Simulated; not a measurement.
System: Be₅Fe, space group F-43m (No. 216).

Starting cell:
```yaml
crystal:
  lattice:
    - [0.00000, 2.91931, 2.91931]
    - [2.91931, 0.00000, 2.91931]
    - [2.91931, 2.91931, 0.00000]
  atoms:
    - { symbol: Be, position: [0.87576, 0.87576, 0.87576] }
    - { symbol: Be, position: [0.87576, 0.87576, 0.37273] }
    - { symbol: Be, position: [0.87576, 0.37273, 0.87576] }
    - { symbol: Be, position: [0.37273, 0.87576, 0.87576] }
    - { symbol: Be, position: [0.50000, 0.50000, 0.50000] }
    - { symbol: Fe, position: [0.25000, 0.25000, 0.25000] }
```

One of the inputs:
```
crystal:
  lattice:
    - [0.0, 2.9193054303, 2.9193054303]
    - [2.9193054303, 0.0, 2.9193054303]
    - [2.9193054303, 2.9193054303, 0.0]
  atoms:
    - { symbol: Be, position: [0.8757557125, 0.8757557125, 0.8757557125] }
    - { symbol: Be, position: [0.8757557125, 0.8757557125, 0.3727328625] }
    - { symbol: Be, position: [0.8757557125, 0.3727328625, 0.8757557125] }
    - { symbol: Be, position: [0.3727328625, 0.8757557125, 0.8757557125] }
    - { symbol: Be, position: [0.5, 0.5, 0.5] }
    - { symbol: Fe, position: [0.25, 0.25, 0.25], spin: 4.0 }
basis:
  ecutwfc: 420
kpoints:
  mp_grid: { grid: [10, 10, 10] }
hamiltonian:
  xc: pbe
scf:
  occupations: { method: gaussian, width: 0.1 }
  lower_state_search: "off"
output:
  forces: true
  stress: true
  eigenvalues: true
  populations: true
magnetization:
  spin_polarized: true
relax:
  adjacent_minimum: "off"
  f_tol: 0.01
  max_steps: 60
  cell: { stress_tol: 0.05 }
```

Command:
```bash
dft run input.yaml --threads 1 --pin off --max-ram 2560MiB --backend cpu --events-out ev --progress --plain --runs-dir out
```

Calculation: several magnetic starts of one crystal ranked with cell and atoms relaxed in each order, signs over the magnetic atoms (u up, d down); plane-wave DFT of a periodic cell. Level: PBE.

```tsv
setting	value
cell charge	0 e
exact exchange fraction	0
potentials	PAW default
wave cutoff	420 eV
k mesh	10x10x10
k shift	none
occupation rule	Gaussian
occupation width	0.1 eV
```

Describe the result: the energy above the lowest of each magnetic start. The cases: non-magnetic; ferromagnetic.

Among these starts the lowest is ferromagnetic; non-magnetic is 15.0 meV/atom higher. The largest site moment, in μB, is 0.000 for non-magnetic and 1.335 for ferromagnetic. The final order is non-magnetic for non-magnetic and ferromagnetic for ferromagnetic.

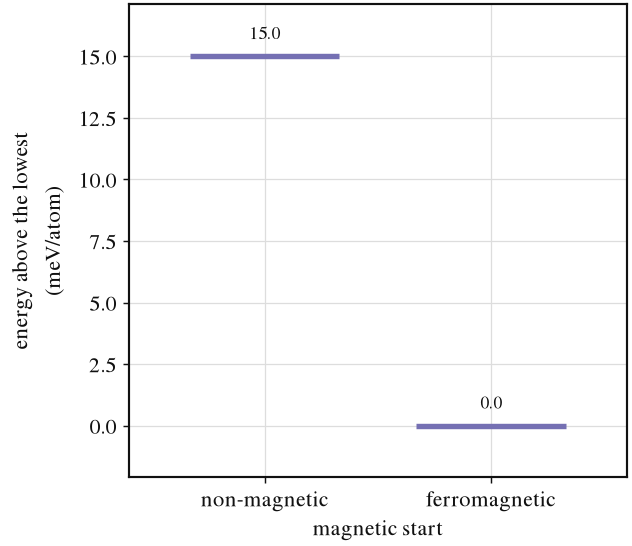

Of two timed runs behind this (PBE cell relaxation; inputs of 6 atoms), the shorter needed 18 s of wall time and the longer 44 s, on one thread of Arm Neoverse V2. The hosts were shared, and the program was a development build.
